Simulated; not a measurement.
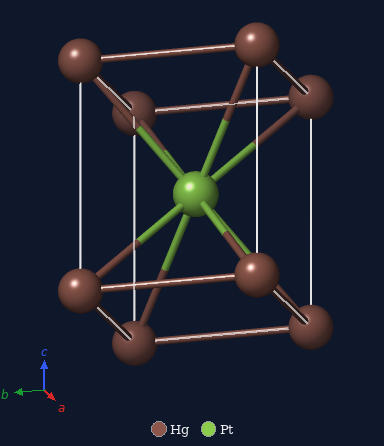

Drawn in the ball-and-stick manner and seen from a general direction. The conventional unit cell is drawn as a box.

The cell is given by a = 3.02 Å, b = 3.02 Å, c = 3.95 Å, α = 90.00°, β = 90.00°, γ = 90.00°.

The bonds drawn are Hg–Hg up to 3.22 Å, Hg–Pt up to 3.26 Å, Pt–Pt up to 3.32 Å (cut-off distances).

**Work out the formula from the picture.**

HgPt. The cell holds 1 Hg, 1 Pt, counting shared atoms by their share.

**What space-group symmetry does the structure have?**

P4/mmm (No. 123), with Hg on 1a and Pt on 1d.

**Structure type?**

CuAu (L1₀) type.

**In how many dimensions do the bonds extend?**

The bonds build a three-dimensional framework.

The initial geometry was a structure as deposited in the Crystallography Open Database. What is shown is the relaxed result from DFT PBE, scalar-relativistic, plane waves, PAW.

Timing: a run of the PBE cell relaxation behind this (2 atoms in its input) took 5.6 s of wall time on 8 threads of Arm Neoverse V2, with a peak memory of 0.46 GiB. The host was shared, and the program was a development build.
